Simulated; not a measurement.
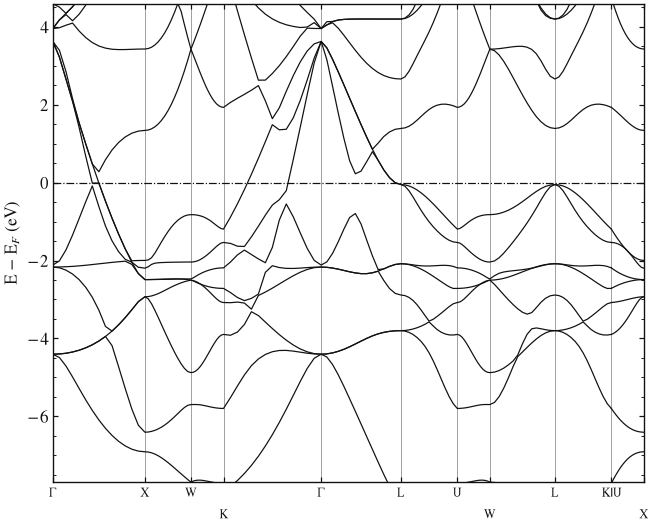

Band structure. Energies are counted from the Fermi level.

Which of these calculations gave it?
A. TaSi2, space group P6_222 (No. 180), 9 atoms in the cell (a = 4.780 Å, c = 6.564 Å (hexagonal axes)); PBEsol+U
B. Ta2O5, space group Pmmm (No. 47), 7 atoms in the cell (a = 3.68 Å, b = 3.90 Å, c = 6.22 Å, α = 90.00°, β = 90.00°, γ = 90.00°); r2SCAN+U
C. fluorite-type IrSn2, space group Fm-3m, 3 atoms in the primitive cell (cubic a = 6.338 Å); revPBE
D. ZnCdSe2 (ordered alloy on zincblende lattice), space group R3m, 4 atoms in the primitive cell, relaxed with r2SCAN (a = 4.159 Å, c = 20.590 Å (hexagonal axes)); PBE

Answer. C. A metal: bands cross the Fermi level along this path. At W the nearest levels lie 0.82 eV below and 3.43 eV above the Fermi level. A face-centred cubic lattice: the path Γ–X–W–K–Γ–L–U–W–L–K|U–X runs through the special points of its Brillouin zone.

revPBE, built-in PAW, no spin polarisation, no spin-orbit coupling, 7×7×7 k mesh, 420 eV cutoff, Fermi-Dirac smearing of 0.05 eV.

Spin-orbit coupling is left out, which matters for Ir and Sn. The PAW data sets were made with another functional. The k mesh is thin for a metal, so its Fermi level is uncertain. The cell is at 7 GPa in this functional. Bands are joined in order of energy, so crossings between the computed points show as kinks or gaps.

Run times: 4 timed runs behind this (inputs of 3 to 9 atoms) needed 8.6 to 20 s of wall time each, on 1 to 4 threads of various Arm Neoverse and Intel Xeon processors. For example: revPBE band structure (3 atoms), 8.6 s on one thread; r2SCAN+U band structure (7 atoms), 15 s on 4 threads; PBE band structure (4 atoms), 17 s on 2 threads. This isn't a like-for-like benchmark. The hosts were shared, so the times are rough. The program was a development build.
